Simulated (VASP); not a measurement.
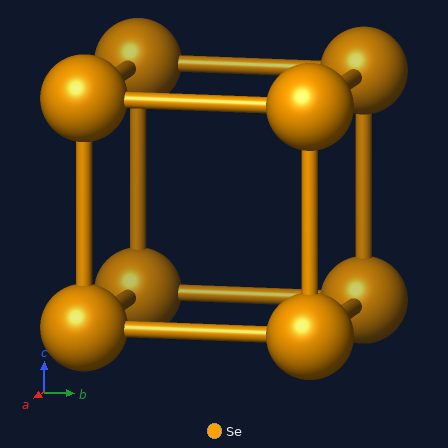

System: Se, space group Pm-3m (No. 221). The picture shows the conventional cell.

Starting cell:
```
Se
1.0
     2.81056    0.00000    0.00000
     0.00000    2.81056    0.00000
     0.00000    0.00000    2.81056
Se
1
Direct
  0.00000 0.00000 0.00000
```

Method: plane-wave DFT, no spin polarisation; energies at scaled volumes of the given cell, shape and fractions fixed, counted from the fit's minimum, third-order Birch-Murnaghan fit (VASP 6.6.1). Level: r2SCAN.

```csv
setting,value
k mesh,9×9×9
occupations,Fermi–Dirac
smearing width,0.05 eV
potentials,"VASP PAW PBE potentials, recommended"
wave cutoff,520 eV
```

Predict the energy and pressure against volume. The volume takes the values 20.87, 21.31, 21.76, 22.20, 22.65, 23.09, 23.53 Å³/atom.

A third-order Birch–Murnaghan fit gives V0 = 22.42 Å³/atom, B0 = 74.9 GPa and B′ = 4.2. The energy is 28.52 meV/atom at volume 20.87 Å³/atom and 11.81 meV/atom at 23.53 Å³/atom; the lowest computed point is at volume 22.65 Å³/atom (0.50 meV/atom). The pressure falls from 6.25 GPa at volume 20.87 Å³/atom to −3.29 GPa at 23.53 Å³/atom, and changes sign near 22.42 Å³/atom.

```tsv
volume (Å³/atom)	energy (meV/atom)	pressure (GPa)
20.87	28.52	6.25
21.31	14.02	4.22
21.76	4.88	2.26
22.20	0.52	0.74
22.65	0.50	-0.74
23.09	4.39	-2.08
23.53	11.81	-3.29
```

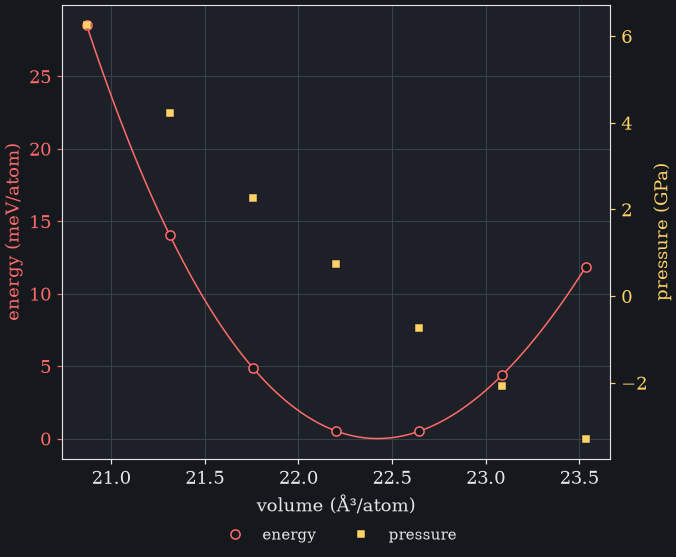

Wall time of the runs: r2SCAN single point, 18 s; r2SCAN equation of state (7 runs), 17 s to 2.2 min each. They ran on one MPI rank of Intel Xeon Platinum 8488C (Sapphire Rapids). Launch command: `mpirun -np 1 vasp_std > vasp.out`. This isn't a like-for-like benchmark. The hosts were shared, so the times are rough.
